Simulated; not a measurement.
**Single-point calculation, with input and output: ZnSe**

The run: single-point calculation of ZnSe (F-43m, 2 atoms in the cell). Method and program: DFT PBE, scalar-relativistic, plane waves, PAW, no spin polarisation.

The structure derives from an entry of the Crystallography Open Database. It belongs to a series of runs on one base structure; here: a random strain, with a shift of the atoms where the space group lets them move.

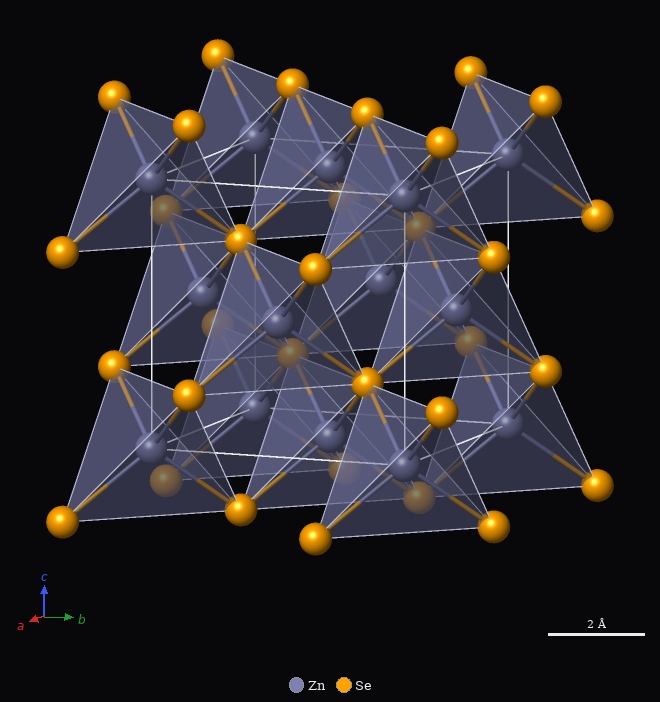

*The structure as given in the input (polyhedral view of the cell 4 times as large as that of the calculation, set on its symmetry axes, seen slightly off an axis; polyhedra are completed across the faces of the cell).*

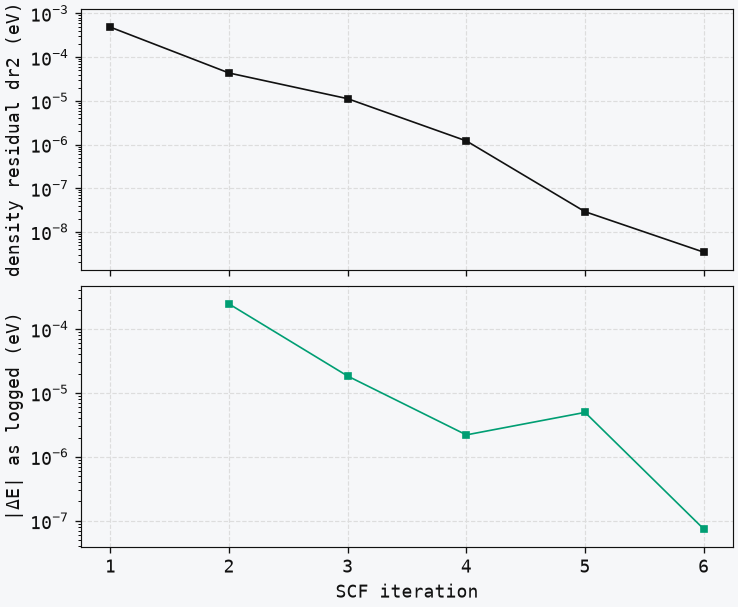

*Convergence of the self-consistent field: density residual dr2 and size of the energy change against the SCF iteration.*

The residual falls at every step.

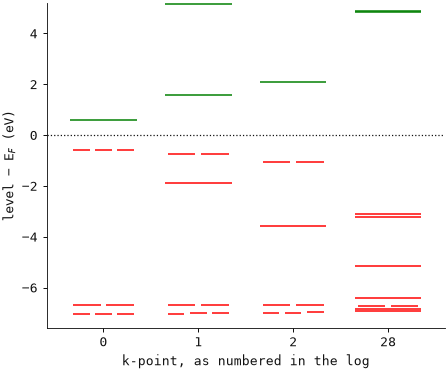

*Kohn–Sham levels near the Fermi level (dotted) at the few k-points that the log prints; levels within 0.02 eV of each other stand side by side.*

Among these points the highest filled and lowest empty levels are 1.17 eV apart, which is the gap on the mesh.

These pictures come from the run below.

**Input**
```yaml
crystal:
  lattice:
    - [0.0, 2.861316198, 2.861316198]
    - [2.861316198, 0.0, 2.861316198]
    - [2.861316198, 2.861316198, 0.0]
  atoms:
    - { symbol: Zn, position: [0.0, 0.0, 0.0] }
    - { symbol: Se, position: [0.75, 0.75, 0.75] }
basis:
  ecutwfc: 420
kpoints:
  mp_grid: { grid: [8, 8, 8] }
hamiltonian:
  xc: pbe
scf:
  occupations: { method: gaussian, width: 0.02 }
output:
  forces: true
  stress: true
  eigenvalues: true
```

Launched with:
```bash
dft run input.yaml --threads 1 --pin off --max-ram 1331MiB --backend cpu --events-out ev --progress --plain --runs-dir out
```

**Output**
```
Engine: dft, x86_64-unknown-linux-gnu
Pseudopotentials: kind: paw
Pseudopotential: Zn, paw, valence charge 12, recommended cutoff 420 eV (normal), Zn.paw
Pseudopotential: Se, paw, valence charge 16, recommended cutoff 420 eV (normal), Se.paw
Functional definition: PBE
  parameter kappa = 0.804
  parameter beta = 0.06672455060314922
  exchange = pbe_x(kappa = kappa, mu = beta*pi^2/3)
  correlation = pbe_c(beta = beta)
Crystal: 2 atoms, lattice volume = 46.852 Å³
Basis set: ecut = 420 eV, 941 PW (Γ), exchange–correlation on 60×60×60 points (8 copies of the dense FFT grid, shifted against one another)
Bands: 18, of which v1, the nominal top of the filled ones, is band 14 counted from 1 (13 counted from 0)
Symmetry: 24 space group operations
Space group: F-43m (ITA 216), of the structure as read, at distance tolerance 3.6e-5 Å
k-points: 29 of 512 (time reversal used)
Non-local potential: Zn, projectors of the file, l = 0: 2, l = 1: 2, l = 2: 3, l = 3: 1
Non-local potential: Se, projectors of the file, l = 0: 2, l = 1: 2, l = 2: 3, l = 3: 1
PAW form: soft (Blöchl's): semilocal exchange-correlation on the pseudo side does not see the compensation charge
PAW one-centre angular grid: Zn, 590 points (default); XC on 64 Gauss nodes
PAW one-centre angular grid: Se, 590 points (default); XC on 64 Gauss nodes
Initial density: superposition of atomic densities (neutral atoms: chi_scale 0, normalization atom), corrected by the library's trained network
Initial wavefunctions: pseudopotential atomic-orbital guess
Functional: x = pbe(κ = 0.804, μ = 0.2195149727645171), c = pbe(β = 0.06672455060314922)
SCF iter   1: F=—  HF=-8789.536340 eV  |F-HF|=—  |Δ(HF+E_count)|=         —  Δρ=7.89e-4  dr2=4.86e-4  ethr=1.77e-3  ⟨swp⟩=6.0  Hψ=2647  notcnv=0
preconditioner: auto → none  [insulator: Δε(μ)=1.166 eV  Ē_g=11.778 eV  σ=0.020 eV  W_gap=1.00  n_scr=14 (ndim 8)  ℏωp=23.0 eV  f_vac=0.130  D(μ)=0.00/eV (n_scr^D=0)  ε∞_Penn≈4.8]
SCF iter   2: F=—  HF=-8789.536094 eV  |F-HF|=—  |Δ(HF+E_count)|=   2.46e-4  Δρ=4.24e-4  dr2=4.34e-5  ethr=1.74e-6  ⟨swp⟩=2.1  Hψ=1042  notcnv=0
SCF iter   3: F=—  HF=-8789.536113 eV  |F-HF|=—  |Δ(HF+E_count)|=   1.83e-5  Δρ=1.88e-4  dr2=1.12e-5  ethr=1.55e-7  ⟨swp⟩=2.0  Hψ=754  notcnv=0
SCF iter   4: F=—  HF=-8789.536115 eV  |F-HF|=—  |Δ(HF+E_count)|=   2.20e-6  Δρ=7.74e-5  dr2=1.21e-6  ethr=4.01e-8  ⟨swp⟩=2.0  Hψ=754  notcnv=0
iter 5 did not close the SCF: its close was put off for the readings that it lacked (scf_convergence_deferred on its scf_iter line)
SCF iter   5: F=-8789.536120 eV  HF=-8789.536120 eV  |F-HF|=5.64e-8  |Δ(HF+E_count)|=   4.95e-6  Δρ=8.29e-6  dr2=2.90e-8  ethr=4.33e-9  ⟨swp⟩=2.0  Hψ=785  notcnv=0
SCF iter   6: F=-8789.536120 eV  HF=-8789.536120 eV  |F-HF|=1.48e-9  |Δ(HF+E_count)|=   7.43e-8  Δρ=3.14e-6  dr2=3.44e-9  ethr=1.04e-10  ⟨swp⟩=2.9  Hψ=1949  notcnv=0
SCF 1 converged in 6 iterations: F = -8789.536120 eV  dr2 = 3.44e-9
  greatest PAW one-centre occupation: 1.000 electrons in one spin orbital (limit 2), on the Se atom at site 1 (counted from 0), in its partial waves of l = 2
SCF converged after 6 iterations
Free energy (F): -8789.536120 eV
Harris-Foulkes:  -8789.536120 eV  (|F-HF|=1.48e-9)
Internal energy: -8789.536120 eV  (E = F + TS)
E sigma→0 (E₀):  -8789.536120 eV
Fermi energy:    6.974012 eV
--- Per-component energies (eV) ---
  E_band       = -390.172535
  E_kinetic    = 249.458279
  E_local      = -4434.359114  (includes V_loc(G=0)·N_el)
  E_nonlocal   = 18.639708
  E_hartree    = 2052.308589
  E_xc         = -241.102665
  E_vxc        = -149.753778  (∫ρ·V_xc dr)
  E_paw        = -3739.703410  (= ΣΔE_a)
  E_vpaw       = -178.771016  (= ΣTr[D̂ρ^β])
  E_aug_tail   = -0.000942  (compensation charges beyond the density's cutoff)
  E_ewald      = -2694.776565
  E_smearing   = -0.000000  (= −TS)
  E_closure    = -0.000000  (closes the sum)
  Σ components = -8789.536120   (vs F -8789.536120, Δ=0.00e0)
--- Forces (eV/Å), atoms counted from 1 ---
  atom   1  Zn    -0.00000000     0.00000000     0.00000000
  atom   2  Se     0.00000000    -0.00000000     0.00000000
  max |Σ_I F_I| component: 1.99e-16 eV/Å
--- Stress (GPa, compression-positive) ---
        0.307006       0.000000       0.000000
        0.000000       0.307006       0.000000
       -0.000000       0.000000       0.307006
  P = ⅓ Tr σ = 0.3070 GPa (3.070 kbar)
--- Band table (eV; the first three rows and the last of 29) ---
  k-point 0: bands = ["-40.4049", "-40.4049", "-40.4049", "-40.4010", "-40.4010", "-6.6930", "-0.0518", "-0.0518", "-0.0518", "0.2934", "0.2934", "6.3872", "6.3872", "6.3872", "7.5605", "12.2054", "12.2054", "12.2054"]
  k-point 1: bands = ["-40.4049", "-40.4049", "-40.4049", "-40.4010", "-40.4010", "-6.5979", "-0.0432", "-0.0370", "-0.0370", "0.2922", "0.2922", "5.0888", "6.2434", "6.2434", "8.5540", "12.1248", "12.4493", "12.4493"]
  k-point 2: bands = ["-40.4049", "-40.4049", "-40.4049", "-40.4010", "-40.4010", "-6.3518", "-0.0043", "-0.0043", "0.0147", "0.2936", "0.2936", "3.4162", "5.9346", "5.9346", "9.0590", "12.8185", "12.8185", "12.8707"]
  k-point 28: bands = ["-40.4049", "-40.4048", "-40.4046", "-40.4010", "-40.4009", "-5.6974", "0.0636", "0.1407", "0.2654", "0.2665", "0.5707", "1.8440", "3.7440", "3.8591", "11.8052", "11.8706", "13.2920", "14.1033"]
```

**Results in brief**

```json
{"quantity": "outcome", "value": "converged"}
{"quantity": "space group (tolerance 0.01 Å)", "value": "F-43m (216)"}
{"quantity": "electrons treated", "value": "28"}
{"quantity": "free energy", "value": "−8789.5361 eV"}
{"quantity": "Fermi energy", "value": "6.974 eV"}
{"quantity": "gap on the k-point mesh", "value": "1.17 eV"}
{"quantity": "pressure", "value": "0.31 GPa"}
{"quantity": "largest force (length of the vector)", "value": "under 0.001 eV/Å"}
{"quantity": "hardware", "value": "1 thread of an x86-64 CPU, shared host"}
{"quantity": "wall time", "value": "1.7 s"}
{"quantity": "peak memory", "value": "0.43 GiB"}
```
